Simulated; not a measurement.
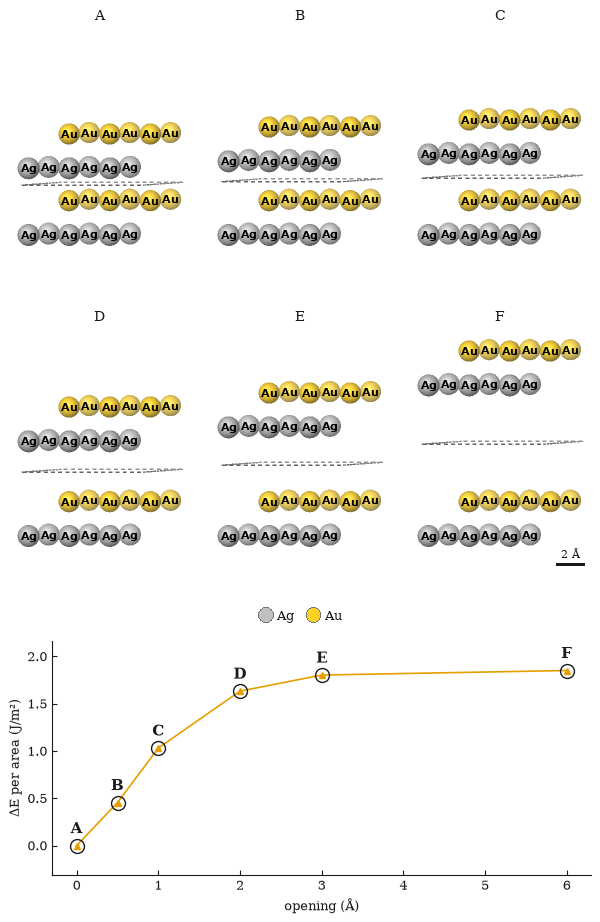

Solid AgAu (P-6m2): the crystal is pulled apart rigidly along the normal of the (0 0 1) plane of the conventional cell, at a cut between a plane of Au below and one of Ag above, 2.38 Å apart. One cut stands in each cell, which starts 9.5 Å high; nothing is relaxed, and the dashed outline marks the cut. The lettered frames are marked on the plot. Style: spheres-only. Shown: the layers on both sides of the cut, from the side, nearly along the cut plane.

Computed with an electronic-structure code, DFT r2SCAN, scalar-relativistic, plane waves, PAW. Settings: plane-wave cutoff 500 eV; k-point mesh 23 × 23 × 6; occupations gaussian; smearing width 0.15 eV; no spin polarisation. Energies (free energies at the smearing named) are counted from the relaxed crystal.

### Describe the profile.

At the widest opening, 6.00 Å, the energy has risen by 1.851 J/m², where the curve has levelled off: this is the ideal work of separation, the sum of the two unrelaxed surface energies of a slab 9.5 Å thick. The steepest rise lies between 0.50 Å and 1.00 Å, with a mean traction of about 12 GPa.

Run times: 6 of the runs behind this (r2SCAN single point; inputs of 4 atoms) took 79 s to 2.1 min of wall time each (median 97 s), on 2 threads of Arm Neoverse V2. Launch command: `dft run input.yaml --threads 2 --pin off --max-ram 5120MiB --backend cpu --events-out ev --progress --plain --runs-dir out`. The hosts were shared, and the program was a development build.
